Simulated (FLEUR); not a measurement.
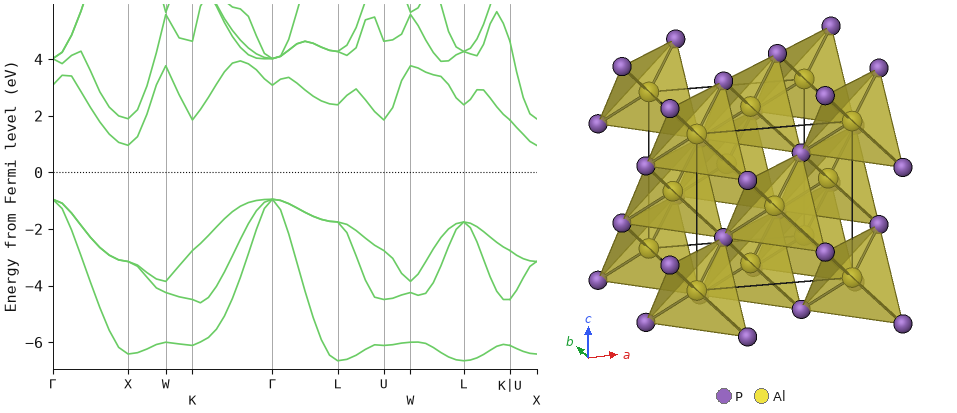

Band structure, beside the structure. Energies are counted from the Fermi level. The path has few k points, so lines between them are rough.

System: zincblende AlP, space group F-43m (No. 216), 2 atoms in the primitive cell.

```xyz
2
Lattice="0.0000 2.7255 2.7255 2.7255 0.0000 2.7255 2.7255 2.7255 0.0000" Properties=species:S:1:pos:R:3 pbc="T T T"
P     4.0882    4.0882    4.0882
Al    0.0000    0.0000    0.0000
```

Computed with FLEUR MaX-R8.1 (later development tree): SCAN, all-electron, no spin polarisation, no spin-orbit coupling, 8×8×8 k mesh, Fermi-Dirac smearing of 0.05 eV.

> Is there a gap? Give its size, its kind and where the band edges lie.

A semiconductor. The gap along this path is 1.90 eV and indirect, from the valence-band top at Γ to the conduction-band bottom at X; the smallest direct gap is 4.03 eV, at Γ.

> What are the direct gaps at U, X and Γ?

The direct gaps are 4.61 eV at U, 4.11 eV at X and 4.03 eV at Γ.

> How many bands meet at the valence-band top?

Three bands meet at the valence-band top at Γ: it is triply degenerate (spin aside).

The meta-GGA is that of a development version, with a GGA for the radial functions and cores and without core tails. LDA, GGA and most meta-GGA functionals understate gaps.

Cost: the SCAN band structure behind this (2 atoms in its input) took 1.7 min of wall time on one thread of Arm Neoverse V1. The command was `inpgen -f crystal.txt -profile fastHighL; fleur_MPI; fleur_MPI (bands)`. The host was shared with other jobs, which can slow a run.
